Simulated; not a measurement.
## Geometry relaxation of InSb (part 1 of 2)

InSb (Pmm2, 2 atoms in the cell), computed with DFT PBE, scalar-relativistic, plane waves, PAW, no spin polarisation.

The structure comes from a database or a generator, so it may or may not be a known phase. Figures and captions count atoms from 1; the log counts them from 0 in places.

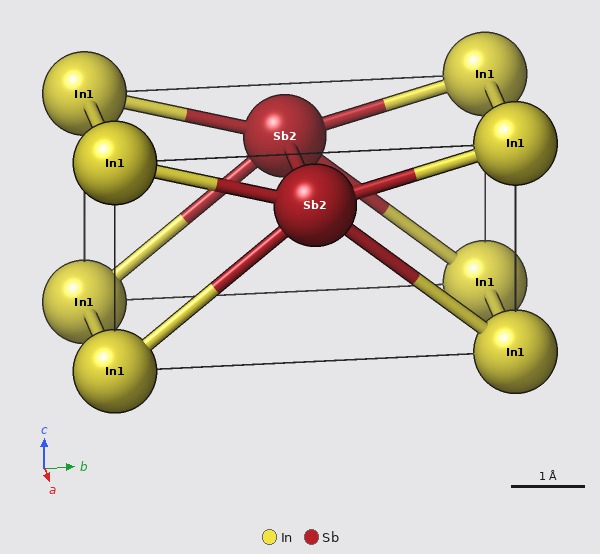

Figure 1. The input geometry (ball-and-stick view of the cell of the calculation, seen at an oblique angle; atoms are numbered from 1 in the order of the input).

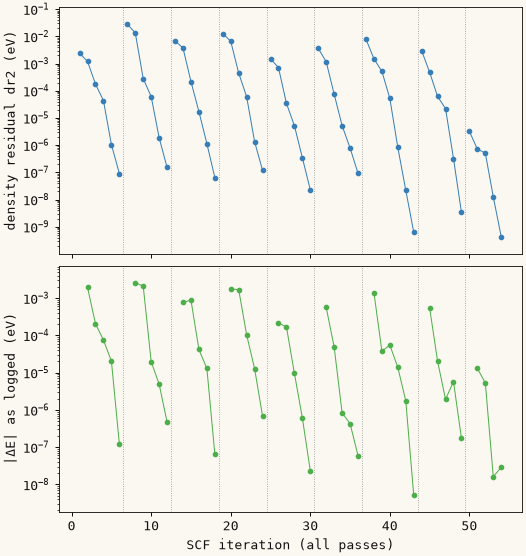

Figure 2. Convergence of the self-consistent field: density residual dr2 and size of the energy change against the SCF iteration. The dotted lines part the SCF passes of the relaxation: geometry steps, rejected trials and re-solves on a re-selected basis. The 9 passes take 5 to 7 iterations each, 54 in all.

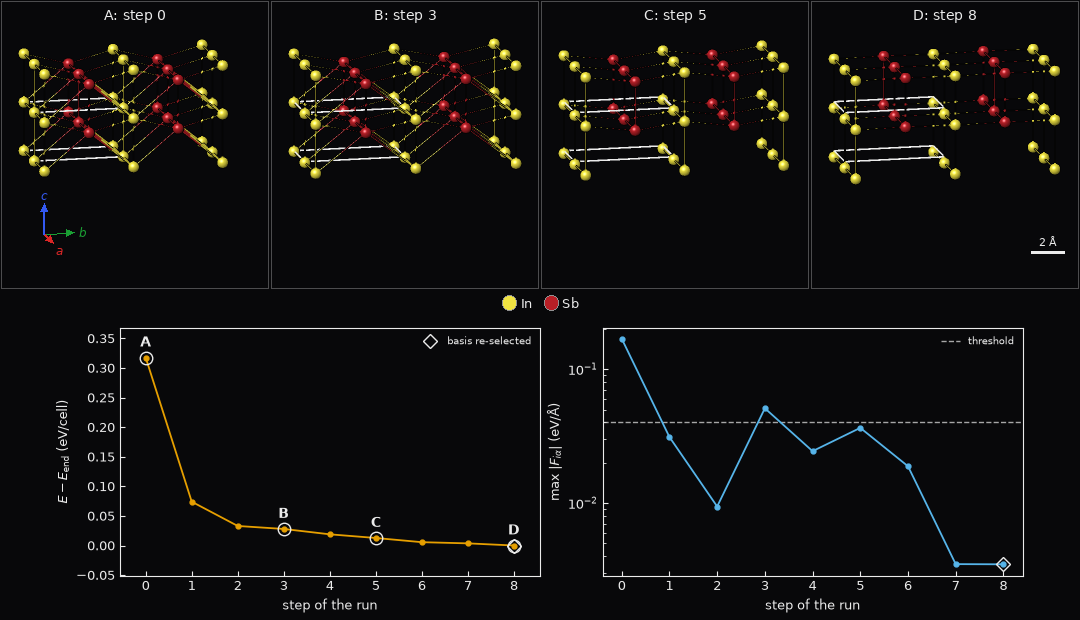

Figure 3. Frames of the relaxation (ball-and-stick view of the cell of the calculation, repeated 2 × 2 × 2, seen slightly off an axis) above the curves, on which the letters mark them (the first geometry is step 0 here and step 1 in the log).

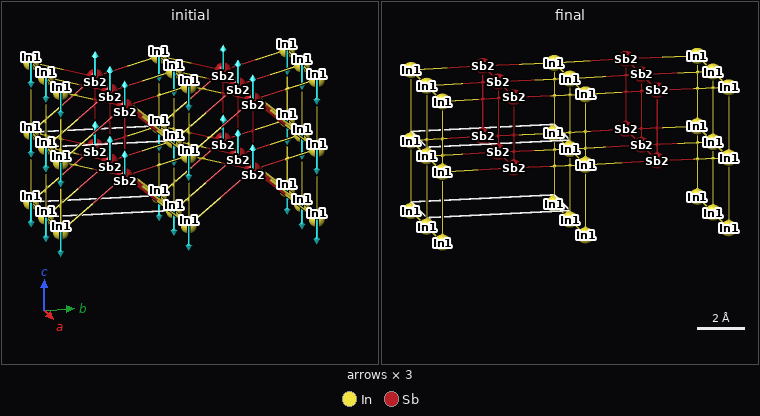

Figure 4. Before (left) and after (right) the relaxation, at one scale (ball-and-stick view of the cell of the calculation, repeated 2 × 2 × 2, seen slightly off an axis). The teal arrows give the displacements (without the part carried along by the change of the cell), magnified 3 times. The energy falls by 0.314 eV per cell of the calculation in 7 geometry steps. Largest force component: 0.17 eV/Å at the start, 0.0035 eV/Å at the end. Pressure: 10.27 GPa at the start and −0.20 GPa at the end. The largest moves relative to the cell, 0.40 Å, are those of In1 and Sb2. By element the largest moves are In 0.40 Å, Sb 0.40 Å. The drawn cell changes as follows: a 2.919 → 3.094 Å (+6.0 %), b 5.618 → 6.282 Å (+11.8 %), c 3.066 → 3.099 Å (+1.1 %); the volume changes by +19.8 %. Among the contacts that change: In1–Sb2 3.630 → 4.432 Å, In1–In1 2.919 → 3.094 Å, Sb2–Sb2 2.919 → 3.094 Å. Among the angles that change: Sb2–In1–Sb2 149.5° → 179.0°, In1–Sb2–In1 149.5° → 179.0°, In1–Sb2–Sb2 105.3° → 89.5°. The space group stays Pmm2 (No. 25). A last SCF at the same geometry on a re-selected plane-wave basis shifts the energy by −3.6 meV per cell of the calculation. (Atoms are counted from 1 in the order of the input.)

The input and output of the run follow.

## Input file
```yaml
crystal:
  lattice:
    - [2.91899991, 0.0, 0.0]
    - [0.0, 5.61800003, 0.0]
    - [0.0, 0.0, 3.06599998]
  atoms:
    - { symbol: In, position: [0.0, 0.0, 0.0] }
    - { symbol: Sb, position: [0.0, 0.5, 0.75] }
basis:
  ecutwfc: 420
kpoints:
  mp_grid: { grid: [6, 4, 6] }
hamiltonian:
  xc: pbe
scf:
  occupations: { method: gaussian, width: 0.1 }
  lower_state_search: "off"
output:
  forces: true
  stress: true
  eigenvalues: true
relax:
  adjacent_minimum: "off"
  f_tol: 0.04
  max_steps: 70
  cell: { stress_tol: 0.4 }
```

Launched with:
```bash
dft run input.yaml --threads 1 --pin off --max-ram 2560MiB --backend cpu --events-out ev --progress --plain --runs-dir out
```

## Output
```
Engine: dft, x86_64-unknown-linux-gnu
Pseudopotentials: kind: paw
Pseudopotential: In, paw, valence charge 13, recommended cutoff 420 eV (normal), In.paw
Pseudopotential: Sb, paw, valence charge 15, recommended cutoff 420 eV (normal), Sb.paw
Functional definition: PBE
  parameter kappa = 0.804
  parameter beta = 0.06672455060314922
  exchange = pbe_x(kappa = kappa, mu = beta*pi^2/3)
  correlation = pbe_c(beta = beta)
Crystal: 2 atoms, lattice volume = 50.279 Å³
Basis set: ecut = 420 eV, 977 PW (Γ), exchange–correlation on 40×80×48 points (8 copies of the dense FFT grid, shifted against one another)
Bands: 18, of which v1, the nominal top of the filled ones, is band 14 counted from 1 (13 counted from 0)
Symmetry: 4 space group operations
Space group: Pmm2 (ITA 25), of the structure as read, at distance tolerance 3.7e-5 Å
k-points: 48 of 144 (time reversal used)
Non-local potential: In, projectors of the file, l = 0: 2, l = 1: 2, l = 2: 2, l = 3: 2
Non-local potential: Sb, projectors of the file, l = 0: 2, l = 1: 2, l = 2: 2, l = 3: 2
PAW form: soft (Blöchl's): semilocal exchange-correlation on the pseudo side does not see the compensation charge
PAW one-centre angular grid: In, 590 points (default); XC on 64 Gauss nodes
PAW one-centre angular grid: Sb, 590 points (default); XC on 64 Gauss nodes
Initial density: superposition of atomic densities (neutral atoms: chi_scale 0, normalization atom), corrected by the library's trained network
Initial wavefunctions: pseudopotential atomic-orbital guess
Functional: x = pbe(κ = 0.804, μ = 0.2195149727645171), c = pbe(β = 0.06672455060314922)
SCF iter   1: F=—  HF=-12081.996085 eV  |F-HF|=—  |Δ(HF+E_count)|=         —  Δρ=1.80e-3  dr2=2.44e-3  ethr=1.77e-3  ⟨swp⟩=5.6  Hψ=4243  notcnv=0
preconditioner: auto → Kerker (q_TF=auto, 2.475 Å⁻¹)  [metal: Δε(μ)=0.072 eV  Ē_g=14.456 eV  σ=0.100 eV  W_gap=0.38  n_scr=16 (ndim 8)  ℏωp=22.2 eV  f_vac=0.000  D(μ)=1.70/eV (n_scr^D=16)]
SCF iter   2: F=—  HF=-12081.994144 eV  |F-HF|=—  |Δ(HF+E_count)|=   1.94e-3  Δρ=1.33e-3  dr2=1.20e-3  ethr=8.70e-6  ⟨swp⟩=2.0  Hψ=1760  notcnv=0
SCF iter   3: F=—  HF=-12081.993940 eV  |F-HF|=—  |Δ(HF+E_count)|=   2.04e-4  Δρ=6.68e-4  dr2=1.77e-4  ethr=4.28e-6  ⟨swp⟩=2.1  Hψ=1338  notcnv=0
SCF iter   4: F=—  HF=-12081.993864 eV  |F-HF|=—  |Δ(HF+E_count)|=   7.55e-5  Δρ=3.74e-4  dr2=4.37e-5  ethr=6.32e-7  ⟨swp⟩=2.7  Hψ=1566  notcnv=0
SCF iter   5: F=—  HF=-12081.993844 eV  |F-HF|=—  |Δ(HF+E_count)|=   2.03e-5  Δρ=5.10e-5  dr2=1.05e-6  ethr=1.56e-7  ⟨swp⟩=2.0  Hψ=1527  notcnv=0
SCF iter   6: F=-12081.993844 eV  HF=-12081.993844 eV  |F-HF|=2.82e-9  |Δ(HF+E_count)|=   1.23e-7  Δρ=1.32e-5  dr2=9.05e-8  ethr=3.57e-10  ⟨swp⟩=3.9  Hψ=3844  notcnv=0
SCF 1 converged in 6 iterations: F = -12081.993844 eV  dr2 = 9.05e-8
  greatest PAW one-centre occupation: 0.996 electrons in one spin orbital (limit 2), on the Sb atom at site 1 (counted from 0), in its partial waves of l = 2
relax step   1: F+E_penalty+E_count = -12081.99384428 eV  Δ(F+E_penalty+E_count) = +0.000e0 eV  max|allowed force component| = 1.689e-1 eV/Å  Δτ_max = 0.0000 Å  P = +10.274 GPa  Ω = 50.279 Å³  (6 SCF iters, dr2 threshold 1.00e-7 eV, accepted)
Crystal: 2 atoms, lattice volume = 56.864 Å³
Basis set: ecut = 420 eV, 1107 PW (Γ), exchange–correlation on 40×80×48 points (8 copies of the dense FFT grid, shifted against one another)
Initial density: handed on by an earlier stage of this run
Initial wavefunctions: those handed on with the density
iter 1 solved again at ethr=9.82e-5 eV; its pass at ethr=3.10e-3 eV (dr2=2.75e-2 eV) is discarded
SCF iter   1: F=—  HF=-12082.242104 eV  |F-HF|=—  |Δ(HF+E_count)|=         —  Δρ=4.01e-3  dr2=2.81e-2  ethr=9.82e-5  ⟨swp⟩=1.0  Hψ=5977  notcnv=0
preconditioner: auto → Kerker (q_TF=auto, 2.424 Å⁻¹)  [metal: Δε(μ)=0.075 eV  Ē_g=13.875 eV  σ=0.100 eV  W_gap=0.39  n_scr=16 (ndim 8)  ℏωp=20.9 eV  f_vac=0.000  D(μ)=1.17/eV (n_scr^D=2)]
SCF iter   2: F=—  HF=-12082.239486 eV  |F-HF|=—  |Δ(HF+E_count)|=   2.62e-3  Δρ=2.64e-3  dr2=1.36e-2  ethr=9.82e-5  ⟨swp⟩=1.0  Hψ=864  notcnv=0
SCF iter   3: F=—  HF=-12082.237393 eV  |F-HF|=—  |Δ(HF+E_count)|=   2.09e-3  Δρ=5.21e-4  dr2=2.80e-4  ethr=4.87e-5  ⟨swp⟩=2.0  Hψ=955  notcnv=0
SCF iter   4: F=—  HF=-12082.237412 eV  |F-HF|=—  |Δ(HF+E_count)|=   1.96e-5  Δρ=2.42e-4  dr2=6.14e-5  ethr=9.99e-7  ⟨swp⟩=1.6  Hψ=935  notcnv=0
SCF iter   5: F=—  HF=-12082.237408 eV  |F-HF|=—  |Δ(HF+E_count)|=   4.92e-6  Δρ=4.46e-5  dr2=1.87e-6  ethr=2.19e-7  ⟨swp⟩=2.0  Hψ=1059  notcnv=0
SCF iter   6: F=-12082.237408 eV  HF=-12082.237408 eV  |F-HF|=4.87e-9  |Δ(HF+E_count)|=   4.68e-7  Δρ=1.47e-5  dr2=1.51e-7  ethr=7.14e-10  ⟨swp⟩=7.0  Hψ=4376  notcnv=0
SCF 2 converged in 6 iterations: F = -12082.237408 eV  dr2 = 1.51e-7
relax step   2: F+E_penalty+E_count = -12082.23740799 eV  Δ(F+E_penalty+E_count) = -2.436e-1 eV  max|allowed force component| = 3.113e-2 eV/Å  Δτ_max = 0.0225 Å  P = +1.753 GPa  Ω = 56.864 Å³  energy of the carried Pulay correction = -1.728e-3 eV  (6 SCF iters, dr2 threshold 2.00e-7 eV, accepted)
Crystal: 2 atoms, lattice volume = 58.863 Å³
Basis set: ecut = 420 eV, 1177 PW (Γ), exchange–correlation on 40×80×48 points (8 copies of the dense FFT grid, shifted against one another)
iter 1 solved again at ethr=2.35e-5 eV; its pass at ethr=3.10e-3 eV (dr2=6.59e-3 eV) is discarded
SCF iter   1: F=—  HF=-12082.280146 eV  |F-HF|=—  |Δ(HF+E_count)|=         —  Δρ=1.87e-3  dr2=6.85e-3  ethr=2.35e-5  ⟨swp⟩=2.0  Hψ=5626  notcnv=0
preconditioner: auto → Kerker (q_TF=auto, 2.411 Å⁻¹)  [metal: Δε(μ)=0.070 eV  Ē_g=13.770 eV  σ=0.100 eV  W_gap=0.34  n_scr=16 (ndim 8)  ℏωp=20.5 eV  f_vac=0.000  D(μ)=1.13/eV (n_scr^D=2)]
SCF iter   2: F=—  HF=-12082.279378 eV  |F-HF|=—  |Δ(HF+E_count)|=   7.68e-4  Δρ=1.29e-3  dr2=3.74e-3  ethr=2.35e-5  ⟨swp⟩=1.0  Hψ=864  notcnv=0
SCF iter   3: F=—  HF=-12082.278489 eV  |F-HF|=—  |Δ(HF+E_count)|=   8.89e-4  Δρ=2.92e-4  dr2=2.18e-4  ethr=1.34e-5  ⟨swp⟩=2.0  Hψ=955  notcnv=0
SCF iter   4: F=—  HF=-12082.278447 eV  |F-HF|=—  |Δ(HF+E_count)|=   4.19e-5  Δρ=1.14e-4  dr2=1.71e-5  ethr=7.79e-7  ⟨swp⟩=2.0  Hψ=1010  notcnv=0
SCF iter   5: F=—  HF=-12082.278434 eV  |F-HF|=—  |Δ(HF+E_count)|=   1.30e-5  Δρ=3.02e-5  dr2=1.14e-6  ethr=6.11e-8  ⟨swp⟩=2.0  Hψ=1057  notcnv=0
SCF iter   6: F=-12082.278434 eV  HF=-12082.278434 eV  |F-HF|=1.19e-8  |Δ(HF+E_count)|=   6.57e-8  Δρ=9.26e-6  dr2=6.45e-8  ethr=7.14e-10  ⟨swp⟩=6.4  Hψ=3987  notcnv=0
SCF 3 converged in 6 iterations: F = -12082.278434 eV  dr2 = 6.45e-8
relax step   3: F+E_penalty+E_count = -12082.27843447 eV  Δ(F+E_penalty+E_count) = -4.103e-2 eV  max|allowed force component| = 9.421e-3 eV/Å  Δτ_max = 0.0153 Å  P = +0.203 GPa  Ω = 58.863 Å³  energy of the carried Pulay correction = -2.212e-3 eV  (6 SCF iters, dr2 threshold 2.00e-7 eV, accepted)
Crystal: 2 atoms, lattice volume = 60.369 Å³
Basis set: ecut = 420 eV, 1189 PW (Γ), exchange–correlation on 40×80×48 points (8 copies of the dense FFT grid, shifted against one another)
iter 1 solved again at ethr=4.38e-5 eV; its pass at ethr=3.10e-3 eV (dr2=1.23e-2 eV) is discarded
SCF iter   1: F=—  HF=-12082.287061 eV  |F-HF|=—  |Δ(HF+E_count)|=         —  Δρ=2.96e-3  dr2=1.28e-2  ethr=4.38e-5  ⟨swp⟩=1.8  Hψ=5636  notcnv=0
preconditioner: auto → Kerker (q_TF=auto, 2.400 Å⁻¹)  [metal: Δε(μ)=0.040 eV  Ē_g=13.730 eV  σ=0.100 eV  W_gap=0.21  n_scr=16 (ndim 8)  ℏωp=20.3 eV  f_vac=0.000  D(μ)=1.19/eV (n_scr^D=2)]
SCF iter   2: F=—  HF=-12082.285288 eV  |F-HF|=—  |Δ(HF+E_count)|=   1.77e-3  Δρ=1.88e-3  dr2=6.64e-3  ethr=4.38e-5  ⟨swp⟩=1.0  Hψ=864  notcnv=0
preconditioner: auto → none  [insulator: Δε(μ)=0.135 eV  Ē_g=13.736 eV  σ=0.100 eV  W_gap=0.52  n_scr=16 (ndim 8)  ℏωp=20.3 eV  f_vac=0.000  D(μ)=1.21/eV (n_scr^D=2)  ε∞_Penn≈3.2]
SCF iter   3: F=—  HF=-12082.283596 eV  |F-HF|=—  |Δ(HF+E_count)|=   1.69e-3  Δρ=5.84e-4  dr2=4.48e-4  ethr=2.37e-5  ⟨swp⟩=2.0  Hψ=1003  notcnv=0
SCF iter   4: F=—  HF=-12082.283494 eV  |F-HF|=—  |Δ(HF+E_count)|=   1.03e-4  Δρ=1.62e-4  dr2=6.01e-5  ethr=1.60e-6  ⟨swp⟩=2.0  Hψ=1285  notcnv=0
SCF iter   5: F=—  HF=-12082.283481 eV  |F-HF|=—  |Δ(HF+E_count)|=   1.28e-5  Δρ=5.79e-5  dr2=1.35e-6  ethr=2.15e-7  ⟨swp⟩=2.0  Hψ=952  notcnv=0
SCF iter   6: F=-12082.283482 eV  HF=-12082.283481 eV  |F-HF|=2.07e-8  |Δ(HF+E_count)|=   6.81e-7  Δρ=1.38e-5  dr2=1.18e-7  ethr=7.14e-10  ⟨swp⟩=7.1  Hψ=4288  notcnv=0
SCF 4 converged in 6 iterations: F = -12082.283482 eV  dr2 = 1.18e-7
relax step   4: F+E_penalty+E_count = -12082.28348151 eV  Δ(F+E_penalty+E_count) = -5.047e-3 eV  max|allowed force component| = 5.107e-2 eV/Å  Δτ_max = 0.0574 Å  P = -0.623 GPa  Ω = 60.369 Å³  energy of the carried Pulay correction = -2.565e-3 eV  (6 SCF iters, dr2 threshold 2.00e-7 eV, accepted)
Crystal: 2 atoms, lattice volume = 59.897 Å³
iter 1 solved again at ethr=5.41e-6 eV; its pass at ethr=3.10e-3 eV (dr2=1.51e-3 eV) is discarded
SCF iter   1: F=—  HF=-12082.292935 eV  |F-HF|=—  |Δ(HF+E_count)|=         —  Δρ=1.53e-3  dr2=1.51e-3  ethr=5.41e-6  ⟨swp⟩=1.8  Hψ=5618  notcnv=0
preconditioner: auto → Kerker (q_TF=auto, 2.404 Å⁻¹)  [metal: Δε(μ)=0.068 eV  Ē_g=13.795 eV  σ=0.100 eV  W_gap=0.37  n_scr=16 (ndim 8)  ℏωp=20.4 eV  f_vac=0.000  D(μ)=1.28/eV (n_scr^D=2)]
SCF iter   2: F=—  HF=-12082.292722 eV  |F-HF|=—  |Δ(HF+E_count)|=   2.13e-4  Δρ=9.33e-4  dr2=7.17e-4  ethr=5.39e-6  ⟨swp⟩=1.0  Hψ=864  notcnv=0
SCF iter   3: F=—  HF=-12082.292552 eV  |F-HF|=—  |Δ(HF+E_count)|=   1.70e-4  Δρ=1.33e-4  dr2=3.48e-5  ethr=2.56e-6  ⟨swp⟩=2.2  Hψ=1090  notcnv=0
SCF iter   4: F=—  HF=-12082.292542 eV  |F-HF|=—  |Δ(HF+E_count)|=   9.69e-6  Δρ=5.25e-5  dr2=5.24e-6  ethr=1.24e-7  ⟨swp⟩=2.3  Hψ=1192  notcnv=0
SCF iter   5: F=—  HF=-12082.292542 eV  |F-HF|=—  |Δ(HF+E_count)|=   6.13e-7  Δρ=1.66e-5  dr2=3.46e-7  ethr=1.87e-8  ⟨swp⟩=2.1  Hψ=1025  notcnv=0
SCF iter   6: F=-12082.292542 eV  HF=-12082.292542 eV  |F-HF|=4.11e-9  |Δ(HF+E_count)|=   2.32e-8  Δρ=5.33e-6  dr2=2.27e-8  ethr=7.14e-10  ⟨swp⟩=5.5  Hψ=3611  notcnv=0
SCF 5 converged in 6 iterations: F = -12082.292542 eV  dr2 = 2.27e-8
relax step   5: F+E_penalty+E_count = -12082.29254179 eV  Δ(F+E_penalty+E_count) = -9.060e-3 eV  max|allowed force component| = 2.442e-2 eV/Å  Δτ_max = 0.0353 Å  P = -0.341 GPa  Ω = 59.897 Å³  energy of the carried Pulay correction = -2.455e-3 eV  (6 SCF iters, dr2 threshold 2.00e-7 eV, accepted)
```

Cost: the PBE cell relaxation behind this (2 atoms in its input) took 21 s of wall time on one thread of Intel Xeon 6975P-C (Granite Rapids), with a peak memory of 0.43 GiB. The host was shared, so the time is rough. The program was a development build.
